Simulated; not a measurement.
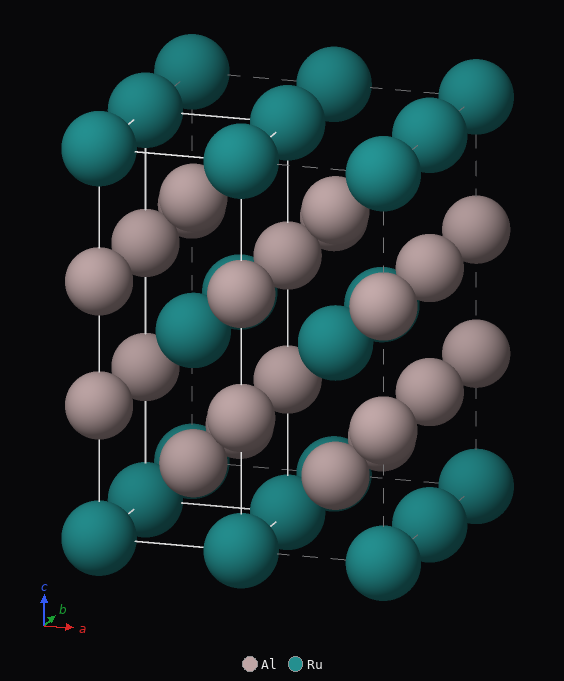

We look at a spheres-only model of the crystal slightly off an axis. The conventional unit cell (solid box) is repeated to 2×2×1 cells. Cell: a = 3.121 Å, b = 3.121 Å, c = 8.444 Å, α = 90.00°, β = 90.00°, γ = 90.00°.

Explain the picture.

- Its composition is Al2Ru.
- It belongs to space group I4/mmm (No. 139) and has a body-centred tetragonal lattice.
- The cell has 6 atoms, namely 4 Al, 2 Ru.

The structure was taken from a structure listed in the Materials Project. Earlier steps of the study, as a rule a relaxation of our own, may have changed the cell and positions, so they can lie some per cent off the listed ones. A calculation with the program used it as input.

Timing: a run of the r2SCAN single point behind this (3 atoms in its input) took 20 s on one thread of Intel Xeon 6975P-C (Granite Rapids), with a peak memory of 0.69 GiB. The host was shared, so the time is rough. The program was a development build.
